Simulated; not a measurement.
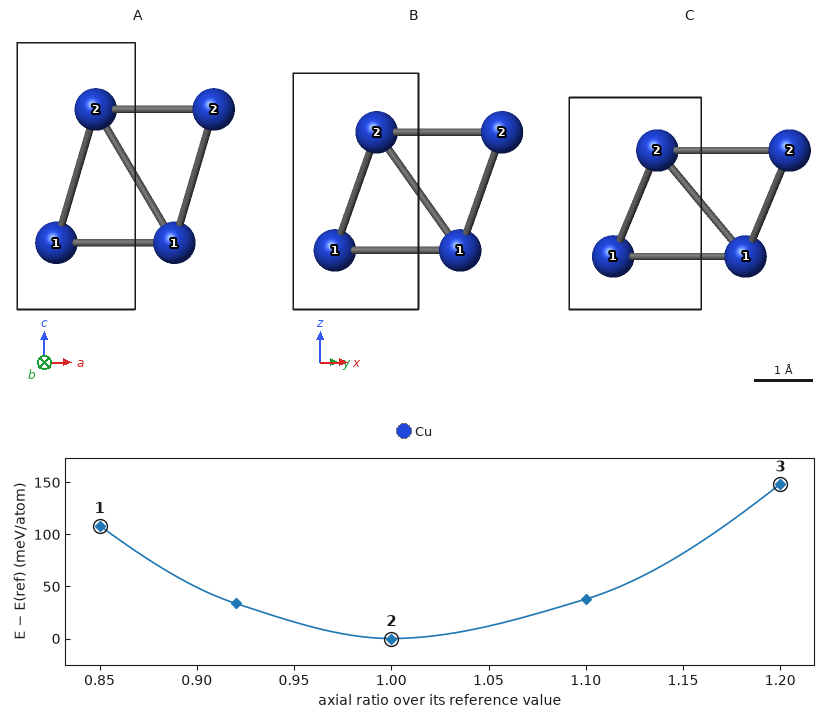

A scan of crystalline Cu (P6_3/mmc): the ratio of the cell's length along z to its lengths across, counted as 1 for the reference, is changed at fixed volume (a c/a path), with the atoms kept at their fractional coordinates. x, y and z are the Cartesian axes of the input. The frames are shuffled; the numbered points of the plot belong to them. The picture is a ball-and-stick view of the cell of the calculation, repeated 2 × 2 × 1 with one cell outlined, seen along the b axis.

Computed with an electronic-structure code, DFT r2SCAN, scalar-relativistic, plane waves, PAW. Set-up: plane-wave cutoff 500 eV; k-point mesh 30 × 30 × 16; occupations gaussian; smearing width 0.15 eV; no spin polarisation. Energies (free energies at the smearing named) are counted from the relaxed crystal.

### Which frame belongs to which numbered point?

Point 1 is frame C (the relative ratio 0.85, 108.5 meV/atom); 2 is frame B (the relative ratio 1.00, 0.0 meV/atom); 3 is frame A (the relative ratio 1.20, 148.4 meV/atom). Of the computed points the lowest is at the relative ratio 1.00, 0.0 meV/atom. At the ends of the scan the energy is 108.5 meV/atom (0.85) and 148.4 meV/atom (1.20). The distortion keeps the space group P6_3/mmc. At the relative ratio 1.20 the cell of the drawing goes a 2.531 → 2.381 Å, b 2.531 → 2.381 Å, c 4.130 → 4.664 Å.

Run times: 5 of the runs behind this (r2SCAN single point; inputs of 2 atoms) took 1.7 to 1.9 min of wall time each (median 1.8 min), on one thread of Intel Xeon at 2.5 GHz (Skylake/Cascade Lake). Launch command: `dft run input.yaml --threads 1 --pin off --max-ram 2560MiB --backend cpu --events-out ev --progress --plain --runs-dir out`. The hosts were shared, and the program was a development build.
